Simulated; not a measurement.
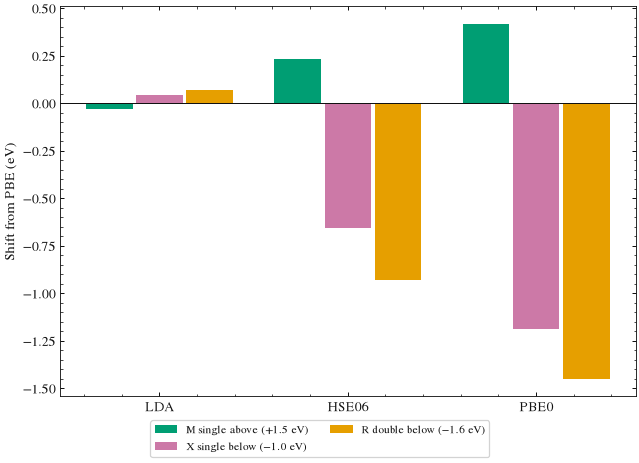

Levels near the Fermi level of CsCl-type PdIn, space group Pm-3m (No. 221), 2 atoms in the cell (cubic a = 3.272 Å), a metal, by four methods on one cell, as shifts from PBE. Each level is counted from the Fermi level of its run and named by k point, degeneracy (spin aside) and side; the legend gives its PBE energy. The cell is at 4 GPa in PBE.

Question: Which method departs most from PBE, and how?

Answer: PBE0: it moves M single above by +0.42 eV, X single below by −1.19 eV and R double below by −1.45 eV. Exact exchange pushes filled levels down from the Fermi level and so widens the occupied bands.

| method | M single above (eV) | X single below (eV) | R double below (eV) |
| --- | --- | --- | --- |
| LDA | 1.51 | −0.98 | −1.51 |
| PBE | 1.54 | −1.03 | −1.57 |
| HSE06 | 1.77 | −1.69 | −2.50 |
| PBE0 | 1.96 | −2.22 | −3.02 |

Settings. LDA: built-in PAW, 8×8×8 k mesh, 420 eV cutoff, Gaussian smearing of 0.02 eV. PBE: built-in PAW, 8×8×8 k mesh, 420 eV cutoff, Fermi-Dirac smearing of 0.05 eV. HSE06: built-in PAW, 6×6×6 k mesh, 420 eV cutoff, Fermi-Dirac smearing of 0.05 eV. PBE0: built-in PAW, 6×6×6 k mesh, 420 eV cutoff, Fermi-Dirac smearing of 0.05 eV. No run carries moments or holds spin-orbit coupling.

Spin-orbit coupling is left out, which matters for In. The cell comes from a database of computed structures, and whether it is the stable form of this composition wasn't checked. LDA, HSE06 and PBE0: the PAW data sets were made with another functional. HSE06 and PBE0: the k mesh is thin for exact exchange. PBE0: unscreened exact exchange wrongly thins out the states at the Fermi level of a metal. The meshes or smearings differ, which moves the Fermi levels by some hundredths of an eV or more.

Wall-clock times with 2 atoms in the input: LDA single point, 0.66 s on 2 threads; PBE single point, 0.85 s on 2 threads; HSE06 single point, 19 s on one NVIDIA H100 GPU, with 2 threads; PBE0 single point, 33 s on one NVIDIA H100 GPU, with 2 threads. They ran on 2 threads of various AMD EPYC, Arm Neoverse and Intel Xeon processors, plus one NVIDIA H100 GPU for 2 of the runs. Each time covers all that its run computed. The hosts were shared, and the program was a development build.
